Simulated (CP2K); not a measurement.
## A series of single points on Al

System: Al (P6₃/mmc, 2 atoms in the cell).
Method: Kohn-Sham DFT of a periodic cell, PBE, GTH-PBE with UZH-TZVP basis, no spin polarisation (CP2K 2026.2).

The 6 runs differ only in the geometry, by an even scaling of the cell at fixed fractional positions. The structure derives from a Materials Project entry.

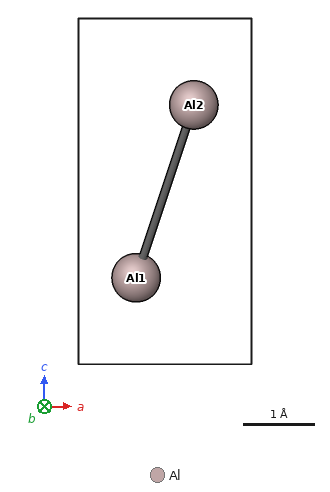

Figure 1. The structure of run 4 (ball-and-stick view of the cell of the calculation, along the b axis; atoms are numbered from 1 in the order of the input).

### Input of run 4
```
&GLOBAL
  PROJECT al_eos
  RUN_TYPE ENERGY_FORCE
  PRINT_LEVEL LOW
&END GLOBAL
&FORCE_EVAL
  METHOD QS
  STRESS_TENSOR ANALYTICAL
  &DFT
    BASIS_SET_FILE_NAME BASIS_MOLOPT_UZH
    POTENTIAL_FILE_NAME POTENTIAL_UZH
    WFN_RESTART_FILE_NAME previous-RESTART.kp
    &MGRID
      CUTOFF 450
      REL_CUTOFF 60
      NGRIDS 4
    &END MGRID
    &QS
      METHOD GPW
      EPS_DEFAULT 1.0E-10
    &END QS
    &KPOINTS
      SCHEME MONKHORST-PACK 11 11 6
      GAMMA_CENTERED T
      SYMMETRY T
      SYMMETRY_BACKEND SPGLIB
    &END KPOINTS
    &SCF
      SCF_GUESS RESTART
      EPS_SCF 1.0E-6
      MAX_SCF 100
      ADDED_MOS 10
      CHOLESKY OFF
      EPS_EIGVAL 1.0E-7
      &DIAGONALIZATION ON
        ALGORITHM STANDARD
      &END DIAGONALIZATION
      &MIXING ON
        METHOD BROYDEN_MIXING
        ALPHA 0.4
        BETA 1.5
        NBUFFER 8
      &END MIXING
      &SMEAR ON
        METHOD FERMI_DIRAC
        ELECTRONIC_TEMPERATURE 580.23
      &END SMEAR
    &END SCF
    &XC
      &XC_FUNCTIONAL
        &GGA_X_PBE
        &END GGA_X_PBE
        &GGA_C_PBE
        &END GGA_C_PBE
      &END XC_FUNCTIONAL
    &END XC
    &PRINT
      &KPOINTS ON
      &END KPOINTS
      &MULLIKEN ON
      &END MULLIKEN
      &MO ON
        ENERGIES T
        OCCUPATION_NUMBERS T
        &EACH
          QS_SCF 0
        &END EACH
        ADD_LAST NUMERIC
      &END MO
    &END PRINT
  &END DFT
  &SUBSYS
    &CELL
      ABC 2.8310814264 2.8310814264 4.8990817340
      ALPHA_BETA_GAMMA 90.0000000000 90.0000000000 119.9999999994
      PERIODIC XYZ
    &END CELL
    &COORD
      SCALED
      Al  0.3333333333 0.6666666667 0.2500000000
      Al  0.6666666667 0.3333333333 0.7500000000
    &END COORD
    &KIND Al
      BASIS_SET TZVP-MOLOPT-PBE-GTH-q3
      POTENTIAL GTH-PBE-q3
    &END KIND
    &PRINT
      &ATOMIC_COORDINATES ON
      &END ATOMIC_COORDINATES
      &CELL ON
      &END CELL
    &END PRINT
  &END SUBSYS
  &PRINT
    &FORCES ON
    &END FORCES
    &STRESS_TENSOR ON
    &END STRESS_TENSOR
  &END PRINT
&END FORCE_EVAL
```

Command:
```bash
OMP_NUM_THREADS=1 cp2k.psmp -i al_eos.inp -o al_eos.out
```

Run 3 has the same physical settings and fractional positions; its lattice vectors (Å) are:
```
   2.793579    0.000000    0.000000
  -1.396790    2.419311    0.000000
   0.000000    0.000000    4.834186
```

### Results, with one run withheld

| run | volume per atom (Å³) | free energy per atom, from the lowest run given (meV) | pressure (GPa) |
| --- | --- | --- | --- |
| 1 | 15.669 | 13.58 | 5.29 |
| 2 | 16.003 | 4.69 | 3.30 |
| 3 | 16.336 | ? | ? |
| 4 | 17.003 | 0.00 | −1.54 |
| 5 | 17.336 | 4.58 | −2.84 |
| 6 | 17.670 | 11.72 | −4.00 |

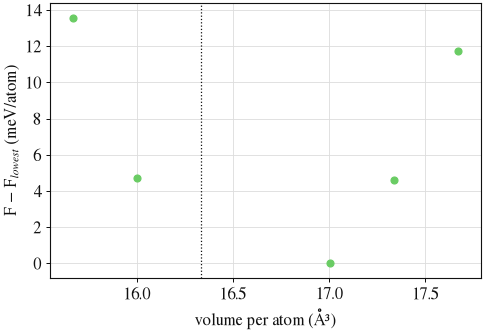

Figure 2. Free energy per atom of the runs given; the dotted line marks run 3.

What should run 3 give?

A cubic polynomial in V^(−2/3) (the Birch–Murnaghan form), fitted to the 5 runs given, misses them by at most 0.01 meV per atom. With x = V^(−2/3) − 0.15302 Å⁻², it reads F = −1.6753 − 265.12 x + 3.7939e+05 x² + 3.2277e+05 x³ (meV per atom). At run 3 it gives −0.27 meV per atom, and the run itself gives −0.29. The slope of the fit gives a pressure −dF/dV of 1.51 GPa there, and the run prints 1.51 GPa. The fit has its minimum at 16.649 Å³ per atom, where V d²F/dV² gives 76.4 GPa. Cell shape and fractional positions are held, so this is the stiffness under even scaling; the relaxed bulk modulus wasn't computed.

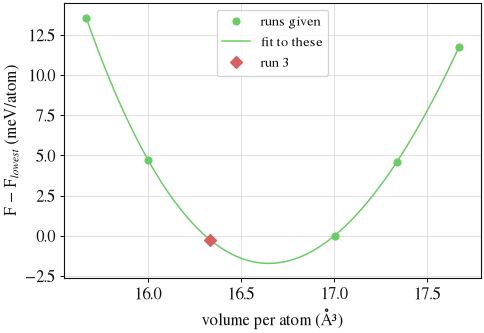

Figure 3. The fit and the withheld run.

### Some lines of the output (run 3)
```
[...]
 CELL| Volume [angstrom^3]:                                            32.672017
 CELL_REF| Volume [angstrom^3]:                                        32.672017
                        Smear method:                                FERMI_DIRAC
  Step     Update method      Time    Convergence         Total energy    Change
  Fermi energy:                                                 0.26381603213840
  Total energy:                                                -4.14254549729899
  Total energy (extrapolated to T->0):                         -4.14247239256326
 MO| E(Fermi):            0.263816 a.u.          7.178799 eV
 MO| Band gap:            0.001140 a.u.          0.031020 eV
 MO| Band gap:            0.000000 a.u.          0.000000 eV
 MO| Band gap:            0.061840 a.u.          1.682756 eV
 MO| Band gap:            0.063771 a.u.          1.735287 eV
```

Timing: 6 timed runs behind this (PBE single point; inputs of 2 atoms) took 69 to 89 s of wall time each (median 76 s), on one thread of Intel Xeon Platinum 8488C (Sapphire Rapids). The hosts were shared, so the times are rough.
